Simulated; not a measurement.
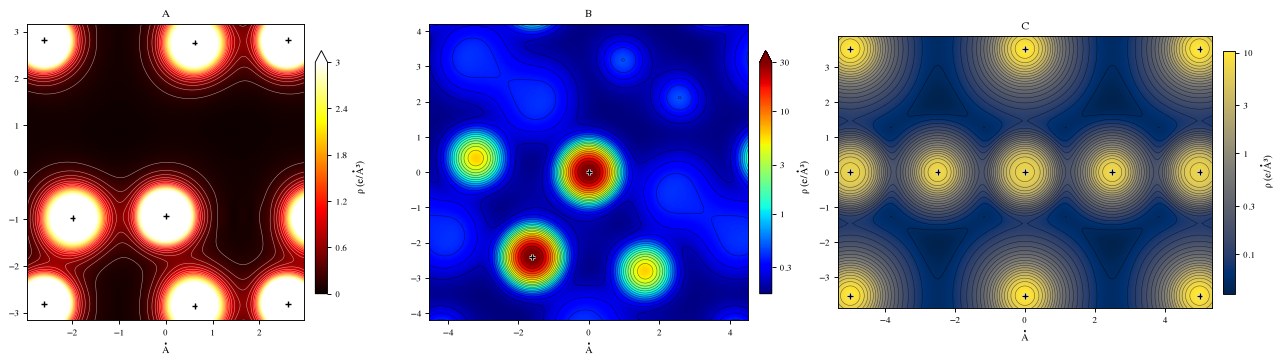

The valence electron density of 3 systems, each on a plane through atoms (crosses mark nuclei in the plane).

Theory: DFT r2SCAN, scalar-relativistic, plane waves, PAW.

System 1: Ca3PbO, the (011̄) plane of the conventional cell. Space group Pm-3m; changed on purpose from its base cell (volume × 1.10); computed pressure about −5 GPa in this cell.

System 2: ZnO, the (110) plane of the conventional cell. Space group P1; changed on purpose from its base cell (all O atoms moved -0.050 Å, as atom 3 along Cartesian [1 -1 0]); not relaxed (largest force 0.4 eV/Å).

System 3: Hf2Si, the (111) plane of the conventional cell. Space group I4/mcm; a cell that goes back to a database of computed crystals (as listed there, or changed since), not necessarily the ambient phase.

Q: Match each panel to its system.

A: Panel A is system 2, ZnO: the plane holds Zn and O. Zn–O (1.93 Å): the density is about 0.66 e/Å³ at the midpoint. Panel B is system 3, Hf2Si: the plane holds Hf. Hf–Hf (2.90 Å): ρ is about 0.21 e/Å³ halfway. Panel C is system 1, Ca3PbO: the plane holds Ca, Pb and O. Ca–O (2.50 Å): the density is about 0.2 e/Å³ at the midpoint.

Wall-clock times: r2SCAN single point (2 runs, 4 to 5 atoms), 5.7 s to 1.8 min each on 1 to 2 threads; r2SCAN cell relaxation (6 atoms), 12 min on one thread. They ran on various Arm Neoverse and Intel Xeon processors. This isn't a like-for-like benchmark. The hosts were shared with other jobs. The program was a development build.
